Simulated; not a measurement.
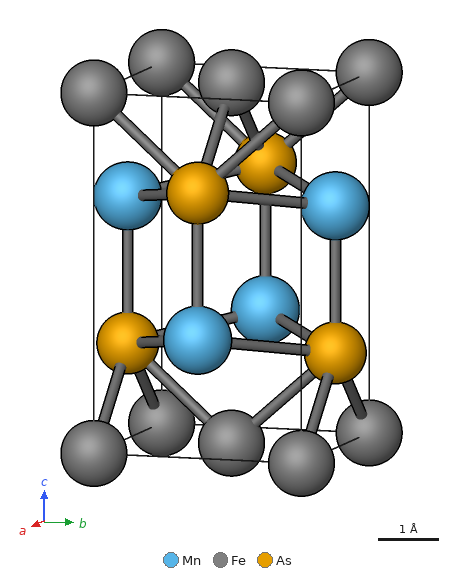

Crystal structure, ball-and-stick style, seen slightly off an axis. The conventional unit cell is drawn as a box. Cell: a = 3.65 Å, b = 3.65 Å, c = 6.10 Å, α = 90.00°, β = 90.00°, γ = 90.00°.

The initial geometry was a structure as deposited in the Crystallography Open Database. Earlier steps of the study may have refined or changed the cell and positions. The program was used for an electronic-structure calculation on it.

Describe the crystal.

The stoichiometry is MnFeAs. It belongs to space group P4/nmm (No. 129) and has a primitive tetragonal lattice. The prototype is PbFCl type. With Z = 2, the cell contains 2 Mn, 2 Fe, 2 As. Each Mn atom is coordinated by five As in a distorted square pyramidal arrangement at about 2.5 to 2.6 Å. Fe is coordinated by four As in a distorted tetrahedral arrangement at about 2.4 Å. Each As atom has five Mn and four Fe (about 2.5 to 2.6 Å to Mn, 2.4 Å to Fe) around it. Some metal-metal contacts may not be counted. The bonds build a three-dimensional framework.

All computed values are from the program, DFT PBE, scalar-relativistic, plane waves, PAW. Settings: plane-wave cutoff 420 eV, k-mesh 10×10×6, Gaussian smearing of 0.1 eV, collinear spins.

Which atoms carry magnetic moments in this run, and how do they order?

The state reached is ferrimagnetic. Sizes: Mn 3.3 μB and Fe 1.3 μB; net moment 4.2 μB in the run's cell of 6 atoms.

Is it conducting or gapped at this level?

No gap: in this calculation bands cross the Fermi level.

What net charge does each kind of atom have (Bader)?

Mn +0.69 e; Fe +0.13 e; As -0.81 e.

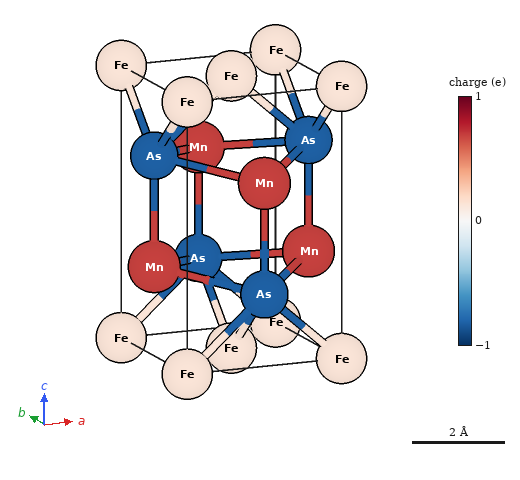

The atoms coloured by those charges. The run's cell of 6 atoms is drawn.

Do the forces and the stress vanish for this geometry?

Yes. All forces vanish to within 0.01 eV/Å. The pressure is 0.0 GPa, close to zero.

Cost: a run of the calculation behind this (6 atoms in its input, 2 SCF iterations) took 3 min of wall time on one thread of Arm Neoverse V2, with a peak memory of 0.95 GiB. Command: `dft run input.yaml --threads 1 --pin off --max-ram 2560MiB --backend cpu --events-out ev --progress --plain --runs-dir out`. The host was shared with other jobs. The program was a development build.
